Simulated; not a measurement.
Cu$_{2}$S

```
Cu S
1.0
    -2.77648    0.00000   -2.77648
    -2.77648    2.77648    0.00000
     0.00000    2.77648   -2.77648
Cu S
2 1
Direct
  0.24836 0.25667 0.25040
  0.74733 0.74540 0.75462
  0.00102 0.99463 0.00026
```

Space group P1; a structure from a database of computed crystals, not necessarily the ambient phase; changed on purpose from its base cell (atoms moved at random by about 0.02 A); computed pressure about 8 GPa in this cell.

These are results of an electronic-structure code, Kohn-Sham DFT of a periodic cell, B3LYP, built-in PAW small core, not measurements.

The density is the valence pseudo-density of a PAW calculation; it isn't the true density close to the nuclei.

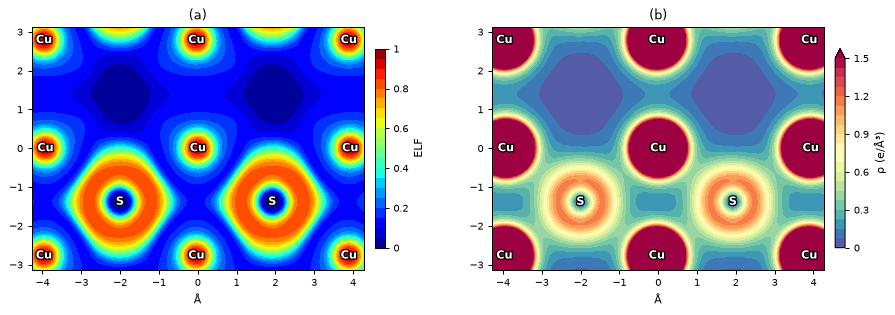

Figure 1. (a) ELF; (b) valence charge density (pseudo) on the (101̄) plane of the conventional cell.

Describe what can be read from this map.

- The plane passes through Cu and S nuclei.
- Cu–S (2.37 Å): ρ is about 0.45 e/Å³ halfway; the ELF peaks at about 0.85 in the valence shell of S, 0.8 Å from its nucleus, and is about 0.35 at the midpoint.
- Cu–S (2.41 Å): ρ at the midpoint is about 0.41 e/Å³; the ELF peaks at about 0.85 in the valence shell of S, 0.8 Å from its nucleus, and is about 0.35 at the midpoint.
- Between the atoms the lowest density in this plane is 0.02 e/Å³.
- The features right at Cu lie inside the PAW spheres, where the map follows smoothed inner orbitals and isn't to be read closely.

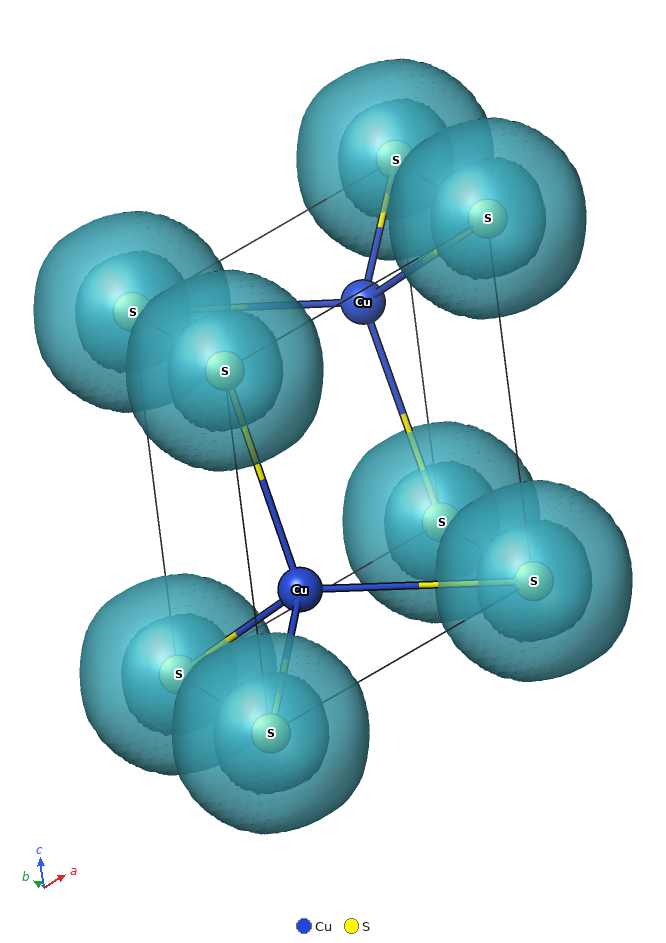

Figure 2. Isosurface of the ELF at 0.75 (cyan), seen slightly off an axis. Core shells and regions of very low density are left out. Sticks mark near contacts.

Describe the localisation domains.

The surface consists of one region wrapped around S (its valence shell), counted in one cell of 3 atoms. Regions shared between cells count once.

Does the calculation give a band gap?

It is gapped, with a Kohn–Sham gap of 0.77 eV at the computed k-points, an upper bound to the gap of this method.

Run time: the run behind this (3 atoms in its input) needed 73 s on 2 threads of Arm Neoverse N1. Launch command: `dft run input.yaml --threads 2 --pin off --max-ram 5120MiB --backend cpu --events-out ev --progress --plain --runs-dir out`. The host was shared, and the program was a development build.
